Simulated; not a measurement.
# What a change does: band-structure calculation on ZrO$_{2}$

System: ZrO$_{2}$ (P2₁/c, 12 atoms in the cell).
Method of the first run: DFT PBE, spin-orbit coupling, plane waves, PAW.

The structure derives from an entry of the Crystallography Open Database. Text and figures count atoms from 1; the logs count them from 0 in places.

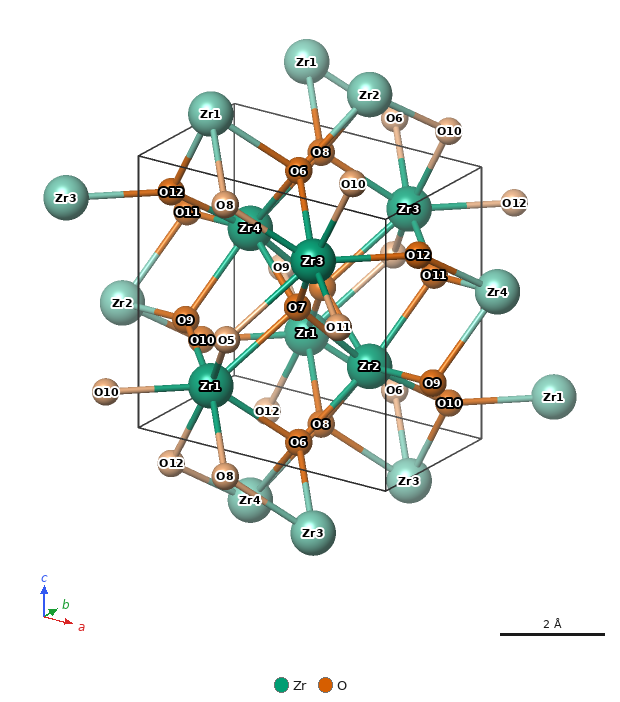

The input geometry (ball-and-stick view of the cell of the calculation, seen slightly off an axis; neighbours outside the cell are drawn fainter; atoms are numbered from 1 in the order of the input). Near neighbours in the crystal (not all of them lie inside the picture): Zr has 7 O at 2.06 to 2.30 Å; O has 4 Zr at 2.17 to 2.30 Å; O has 3 Zr at 2.06 to 2.17 Å.

The input, the first run:
```yaml
crystal:
  lattice:
    - [5.1896884766, 0.0, -0.0244493086]
    - [0.0, 5.2419022112, 0.0]
    - [-0.879465625, 0.0, 5.3058049278]
  atoms:
    - { symbol: Zr, position: [0.2757682426, 0.0437749283, 0.2100198452] }
    - { symbol: Zr, position: [0.7242317574, 0.5437749283, 0.2899801548] }
    - { symbol: Zr, position: [0.7242317574, 0.9562250717, 0.7899801548] }
    - { symbol: Zr, position: [0.2757682426, 0.4562250717, 0.7100198452] }
    - { symbol: O, position: [0.4509610208, 0.7567247956, 0.4755526634] }
    - { symbol: O, position: [0.5490389792, 0.2567247956, 0.0244473366] }
    - { symbol: O, position: [0.5490389792, 0.2432752044, 0.5244473366] }
    - { symbol: O, position: [0.4509610208, 0.7432752044, 0.9755526634] }
    - { symbol: O, position: [0.0649808344, 0.3263209848, 0.350035557] }
    - { symbol: O, position: [0.9350191656, 0.8263209848, 0.149964443] }
    - { symbol: O, position: [0.9350191656, 0.6736790152, 0.649964443] }
    - { symbol: O, position: [0.0649808344, 0.1736790152, 0.850035557] }
basis:
  ecutwfc: 420
kpoints:
  mp_grid: { grid: [6, 6, 6] }
  band_path:
    path:
      - [0.0, 0.0, 0.0]
      - [0.0, 0.5, 0.0]
      - [0.0, 0.5, 0.5]
      - [0.0, 0.0, 0.5]
      - [0.0, 0.0, 0.0]
      - [-0.5, 0.0, 0.5]
      - [-0.5, 0.5, 0.5]
      - [0.0, 0.5, 0.0]
      - [-0.5, 0.5, 0.0]
      - [-0.5, 0.0, 0.0]
      - [0.0, 0.0, 0.0]
    npoints: 10
hamiltonian:
  xc: pbe
scf:
  occupations: { method: gaussian, width: 0.02 }
output:
  forces: true
  stress: true
  eigenvalues: true
  populations: true
  dos: { projected: true, de: 0.02 }
  bader: false
  write_density: true
  write_potential: true
  elf: true
  volumetric_format: npy
magnetization:
  noncollinear: true
  spin_orbit: true
```

Command:
```bash
dft run input.yaml --threads 8 --pin off --max-ram 22528MiB --backend cpu --events-out ev --progress --plain --runs-dir out
```

Hardware: 8 threads of Arm Neoverse V2, 24 GiB of memory available, shared host.

Output, shortened to warnings, some set-up lines, iterations and results (the first run):
```
Basis set: ecut = 420 eV, 2845 PW (Γ), exchange–correlation on 72×72×72 points (8 copies of the dense FFT grid, shifted against one another)
Symmetry: 4 space group operations + 4 with time reversal
k-points: 80 of 216
Initial density: superposition of atomic densities (chi_scale 0.1, normalization cell, long waves kept (reshape's long-wave potential 0.02 eV rms))
[...]
SCF iter   1: F=—  HF=-21300.083007 eV  |F-HF|=—  |Δ(HF+E_count)|=         —  Δρ=5.45e-2  dr2=4.27e0  dr2_m=0.00e0 (ungated)  ethr=3.10e-3  |M|=0.00e0 ∫|m|=0.00e0 μB  …
SCF iter   2: F=—  HF=-21299.684167 eV  |F-HF|=—  |Δ(HF+E_count)|=   3.99e-1  Δρ=3.86e-2  dr2=1.95e0  dr2_m=0.00e0 (ungated)  ethr=3.10e-3  |M|=0.00e0 ∫|m|=0.00e0 μB  …
SCF iter   3: F=—  HF=-21299.555335 eV  |F-HF|=—  |Δ(HF+E_count)|=   1.29e-1  Δρ=1.35e-2  dr2=3.40e-1  dr2_m=0.00e0 (ungated)  ethr=2.03e-3  |M|=0.00e0 ∫|m|=0.00e0 μB  …
SCF iter   4: F=—  HF=-21299.549975 eV  |F-HF|=—  |Δ(HF+E_count)|=   5.36e-3  Δρ=3.89e-3  dr2=1.99e-2  dr2_m=0.00e0 (ungated)  ethr=3.54e-4  |M|=0.00e0 ∫|m|=0.00e0 μB  …
SCF iter   5: F=—  HF=-21299.564760 eV  |F-HF|=—  |Δ(HF+E_count)|=   1.48e-2  Δρ=2.77e-3  dr2=9.47e-3  dr2_m=0.00e0 (ungated)  ethr=2.08e-5  |M|=0.00e0 ∫|m|=0.00e0 μB  …
SCF iter   6: F=—  HF=-21299.564069 eV  |F-HF|=—  |Δ(HF+E_count)|=   6.91e-4  Δρ=6.53e-4  dr2=5.30e-4  dr2_m=0.00e0 (ungated)  ethr=9.87e-6  |M|=0.00e0 ∫|m|=0.00e0 μB  …
SCF iter   7: F=—  HF=-21299.564833 eV  |F-HF|=—  |Δ(HF+E_count)|=   7.64e-4  Δρ=1.06e-4  dr2=1.65e-5  dr2_m=0.00e0 (ungated)  ethr=5.52e-7  |M|=0.00e0 ∫|m|=0.00e0 μB  …
SCF iter   8: F=—  HF=-21299.565015 eV  |F-HF|=—  |Δ(HF+E_count)|=   1.82e-4  Δρ=2.40e-5  dr2=8.85e-7  dr2_m=0.00e0 (ungated)  ethr=1.72e-8  |M|=0.00e0 ∫|m|=0.00e0 μB  …
SCF iter   9: F=-21299.565016 eV  HF=-21299.565016 eV  |F-HF|=2.60e-8  |Δ(HF+E_count)|=   1.48e-6  Δρ=4.68e-6  dr2=2.94e-8  dr2_m=0.00e0 (ungated)  ethr=1.04e-10  |M|=0.00e0 …
SCF 1 converged in 9 iterations: F = -21299.565016 eV  dr2 = 2.94e-8
NSCF: frozen V_eff on 101 k-points
SCF converged after 9 iterations
Magnetization: |M| = 0.0000 μB,  M = (+0.0000, +0.0000, +0.0000) μB
Absolute magnetization: 0.0000 μB (∫|m|)
  site 0: m = (+0.0000, +0.0000, +0.0000) μB, |m| = 0.0000 μB  (R = 0.85 Å)
  site 1: m = (+0.0000, +0.0000, +0.0000) μB, |m| = 0.0000 μB  (R = 0.85 Å)
  site 2: m = (+0.0000, +0.0000, +0.0000) μB, |m| = 0.0000 μB  (R = 0.85 Å)
  site 3: m = (+0.0000, +0.0000, +0.0000) μB, |m| = 0.0000 μB  (R = 0.85 Å)
  site 4: m = (+0.0000, +0.0000, +0.0000) μB, |m| = 0.0000 μB  (R = 0.89 Å)
  site 5: m = (+0.0000, +0.0000, +0.0000) μB, |m| = 0.0000 μB  (R = 0.89 Å)
  site 6: m = (+0.0000, +0.0000, +0.0000) μB, |m| = 0.0000 μB  (R = 0.89 Å)
  site 7: m = (+0.0000, +0.0000, +0.0000) μB, |m| = 0.0000 μB  (R = 0.89 Å)
  site 8: m = (+0.0000, +0.0000, +0.0000) μB, |m| = 0.0000 μB  (R = 0.85 Å)
  site 9: m = (+0.0000, +0.0000, +0.0000) μB, |m| = 0.0000 μB  (R = 0.85 Å)
  site 10: m = (+0.0000, +0.0000, +0.0000) μB, |m| = 0.0000 μB  (R = 0.85 Å)
  site 11: m = (+0.0000, +0.0000, +0.0000) μB, |m| = 0.0000 μB  (R = 0.85 Å)
Free energy (F): -21299.565016 eV
Harris-Foulkes:  -21299.565016 eV  (|F-HF|=2.60e-8)
Internal energy: -21299.565016 eV  (E = F + TS)
E sigma→0 (E₀):  -21299.565016 eV
Fermi energy:    11.962587 eV
--- Per-component energies (eV) ---
  E_band       = -398.502573
  E_kinetic    = 2743.735026
  E_local      = -5166.447896  (includes V_loc(G=0)·N_el)
  E_nonlocal   = 685.713721
  E_hartree    = 1733.216247
  E_xc         = -1245.266647
  E_vxc        = -1527.701952  (∫ρ·V_xc dr)
  E_paw        = -13078.611958  (= ΣΔE_a)
  E_vpaw       = -600.251101  (= ΣTr[D̂ρ^β])
  E_aug_tail   = 0.019891  (compensation charges beyond the density's cutoff)
  E_ewald      = -6971.923400
  E_smearing   = -0.000000  (= −TS)
  E_closure    = 0.000000  (closes the sum)
  Σ components = -21299.565016   (vs F -21299.565016, Δ=0.00e0)
--- Forces (eV/Å), atoms counted from 1 ---
  atom   1  Zr    -0.00164135     0.00030982    -0.00068866
  atom   2  Zr     0.00164135     0.00030982     0.00068866
  atom   3  Zr     0.00164135    -0.00030982     0.00068866
  atom   4  Zr    -0.00164135    -0.00030982    -0.00068866
  atom   5  O      0.00159200     0.00180126    -0.00066536
  atom   6  O     -0.00159200     0.00180126     0.00066536
  atom   7  O     -0.00159200    -0.00180126     0.00066536
  atom   8  O      0.00159200    -0.00180126    -0.00066536
  atom   9  O      0.00048953    -0.00019460    -0.00027317
  atom  10  O     -0.00048953    -0.00019460     0.00027317
  atom  11  O     -0.00048953     0.00019460     0.00027317
  atom  12  O      0.00048953     0.00019460    -0.00027317
  max |Σ_I F_I| component: 4.34e-19 eV/Å
[...]
```

For the second run the input was changed thus:
```diff
+  n_extra_bands: 30
-  dos: { projected: true, de: 0.02 }
+  dos: { projected: true, de: 0.02, nscf_kmesh: { grid: [9, 9, 9] } }
-  write_density: true
-  write_potential: true
-  elf: true
-  volumetric_format: npy
-magnetization:
-  noncollinear: true
-  spin_orbit: true
```

Predict how the results change.

Spin–orbit coupling is switched off. The total energies belong to different models, so their difference says nothing on which is more stable or more accurate. The SCF takes 7 iterations against 9. On the same kind of shared host the second run took about 0.21 times as long. The two runs start from different initial densities, which also moves the count.

Output, shortened to warnings, some set-up lines, iterations and results (the second run):
```
Basis set: ecut = 420 eV, 2845 PW (Γ), exchange–correlation on 72×72×72 points (8 copies of the dense FFT grid, shifted against one another)
Symmetry: 4 space group operations
k-points: 80 of 216
Initial density: superposition of atomic densities (neutral atoms: chi_scale 0, normalization atom), corrected by the library's trained network
[...]
SCF iter   1: F=—  HF=-21296.133438 eV  |F-HF|=—  |Δ(HF+E_count)|=         —  Δρ=3.30e-3  dr2=4.80e-3  ethr=1.77e-3  ⟨swp⟩=6.0  Hψ=24440  notcnv=0  defer=1054
SCF iter   2: F=—  HF=-21296.134559 eV  |F-HF|=—  |Δ(HF+E_count)|=   1.12e-3  Δρ=1.73e-3  dr2=1.08e-3  ethr=5.00e-6  ⟨swp⟩=2.0  Hψ=11487  notcnv=0  defer=1745
SCF iter   3: F=—  HF=-21296.135545 eV  |F-HF|=—  |Δ(HF+E_count)|=   9.85e-4  Δρ=7.19e-4  dr2=3.35e-4  ethr=1.12e-6  ⟨swp⟩=2.0  Hψ=6871  notcnv=0  defer=1745
SCF iter   4: F=—  HF=-21296.135757 eV  |F-HF|=—  |Δ(HF+E_count)|=   2.12e-4  Δρ=9.68e-5  dr2=7.27e-6  ethr=3.49e-7  ⟨swp⟩=2.0  Hψ=6872  notcnv=0  defer=1745
SCF iter   5: F=—  HF=-21296.135715 eV  |F-HF|=—  |Δ(HF+E_count)|=   4.19e-5  Δρ=6.38e-5  dr2=4.50e-6  ethr=7.57e-9  ⟨swp⟩=2.0  Hψ=7812  notcnv=0  defer=1745
SCF iter   6: F=—  HF=-21296.135715 eV  |F-HF|=—  |Δ(HF+E_count)|=   1.70e-7  Δρ=1.23e-5  dr2=1.68e-7  ethr=4.68e-9  ⟨swp⟩=2.0  Hψ=6567  notcnv=0  defer=1745
SCF iter   7: F=-21296.135715 eV  HF=-21296.135715 eV  |F-HF|=1.56e-8  |Δ(HF+E_count)|=   1.86e-7  Δρ=3.05e-6  dr2=9.87e-9  ethr=1.04e-10  ⟨swp⟩=10.4  Hψ=28765  notcnv=0
SCF 1 converged in 7 iterations: F = -21296.135715 eV  dr2 = 9.87e-9
NSCF: frozen V_eff on 101 k-points
NSCF: frozen V_eff on 205 k-points
SCF converged after 7 iterations
Free energy (F): -21296.135715 eV
Harris-Foulkes:  -21296.135715 eV  (|F-HF|=1.56e-8)
Internal energy: -21296.135715 eV  (E = F + TS)
E sigma→0 (E₀):  -21296.135715 eV
Fermi energy:    11.961945 eV
--- Per-component energies (eV) ---
  E_band       = -397.998962
  E_kinetic    = 2744.118012
  E_local      = -5166.269796  (includes V_loc(G=0)·N_el)
  E_nonlocal   = 685.498073
  E_hartree    = 1733.143176
  E_xc         = -1245.463165
  E_vxc        = -1527.944122  (∫ρ·V_xc dr)
  E_paw        = -13075.258506  (= ΣΔE_a)
  E_vpaw       = -599.710172  (= ΣTr[D̂ρ^β])
  E_aug_tail   = 0.019890  (compensation charges beyond the density's cutoff)
  E_ewald      = -6971.923400
  E_smearing   = -0.000000  (= −TS)
  E_closure    = -0.000000  (closes the sum)
  Σ components = -21296.135715   (vs F -21296.135715, Δ=0.00e0)
--- Forces (eV/Å), atoms counted from 1 ---
  atom   1  Zr    -0.00089740     0.00043690    -0.00035348
  atom   2  Zr     0.00089740     0.00043690     0.00035348
  atom   3  Zr     0.00089740    -0.00043690     0.00035348
  atom   4  Zr    -0.00089740    -0.00043690    -0.00035348
  atom   5  O      0.00153706     0.00167305    -0.00044585
  atom   6  O     -0.00153706     0.00167305     0.00044585
  atom   7  O     -0.00153706    -0.00167305     0.00044585
  atom   8  O      0.00153706    -0.00167305    -0.00044585
  atom   9  O      0.00044993    -0.00035318    -0.00047081
  atom  10  O     -0.00044993    -0.00035318     0.00047081
  atom  11  O     -0.00044993     0.00035318     0.00047081
  atom  12  O      0.00044993     0.00035318    -0.00047081
  max |Σ_I F_I| component: 2.17e-19 eV/Å
--- Stress (GPa, compression-positive) ---
        0.002091       0.000000      -0.004325
        0.000000       0.002526       0.000000
       -0.004326       0.000000       0.010624
  P = ⅓ Tr σ = 0.0051 GPa (0.051 kbar)
--- Löwdin populations: 12 sites ---
  site symbol       q [e]
     0     Zr     10.5497
     1     Zr     10.5497
     2     Zr     10.5497
     3     Zr     10.5497
     4      O      6.7020
     5      O      6.7020
     6      O      6.7020
     7      O      6.7020
     8      O      6.6473
     9      O      6.6473
    10      O      6.6473
    11      O      6.6473
  spilling = 0.004206 (of n_electrons = 96.000000)
```

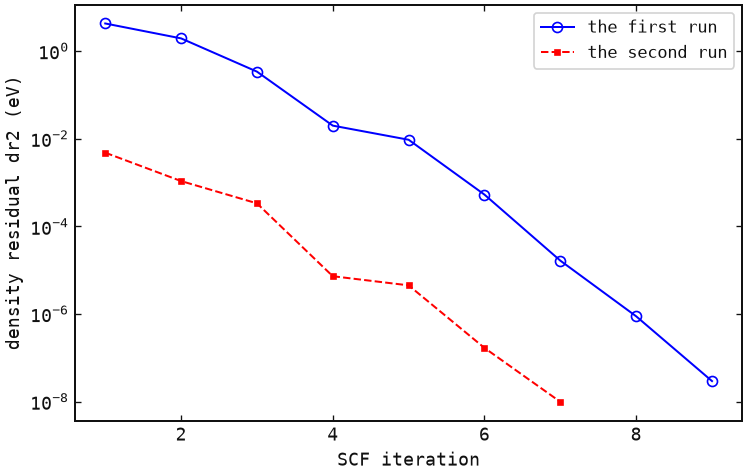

Convergence of the two runs: density residual dr2 against the SCF iteration. The first run takes 9 iterations in all, and the second run takes 7.

The two runs side by side:

```csv
quantity,the first run,the second run
outcome,converged,converged
free energy per atom (eV),−1774.9638,−1774.6780
gap on the mesh (eV),3.65,3.65
net moment of the cell (μB),0.00,–
absolute moment of the cell (μB),0.00,–
pressure (GPa),0.00,0.01
largest force (eV/Å),0.002,0.002
SCF iterations,9,7
irreducible k-points,80,80
plane waves at Γ,2845,2845
wall time (shared host),1.8 min,24 s
```
